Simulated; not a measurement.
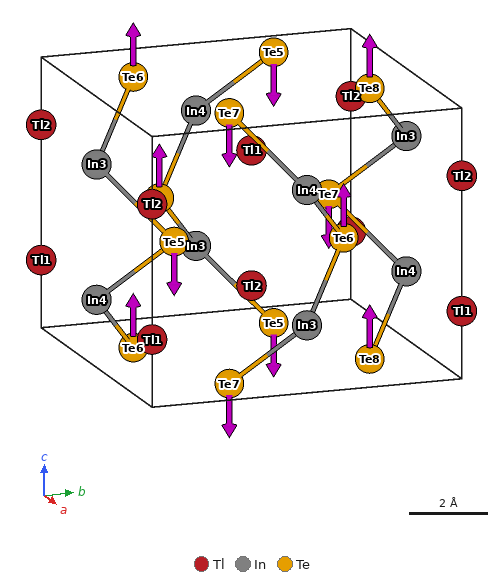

Phonons of crystalline TlInTe2, at the zone centre. The optical levels lie at 26, 30, 33 (×2), 39 (×2), 46 (×2), 75, 76 (×2), 77, 84, 103, 122, 134 (×2), 136, 156 (×2), 182 cm⁻¹. One mode is drawn. The purple arrows are the displacements of the atoms (eigenvector over the root of the mass), of arbitrary overall length and sign. A ball-and-stick model of the conventional cell (2 times the calculation's cell), seen slightly off an axis. Lengths and directions refer to the drawn axes. Only the shorter bonds are drawn.

Level of theory: DFT PBE+D3(BJ), scalar-relativistic, plane waves, PAW. Set-up: plane-wave cutoff 420 eV; k-point mesh 6 × 6 × 6; occupations gaussian; smearing width 0.03 eV; no spin polarisation.

Frequencies are those without the non-analytic (LO–TO) term.

### Which of these frequencies is the drawn mode's?

The level at 103 cm⁻¹. This is the B₁u mode, optical level 10 of 15, counted from below, silent by symmetry (neither infrared- nor Raman-active). The Tl and In atoms stay at rest; all motion is along c; atoms of one kind move against one another, with no net shift of their sublattice.

Time and hardware: the PBE+D3(BJ) phonon run behind this took 4.1 min of wall time on 2 threads of Arm Neoverse V2, with a peak memory of 1.6 GiB. The command was `dft run input.yaml --threads 2 --pin off --max-ram 5120MiB --backend cpu --events-out ev --progress --plain --runs-dir out`. The host was shared, so the time is rough. The program was a development build.
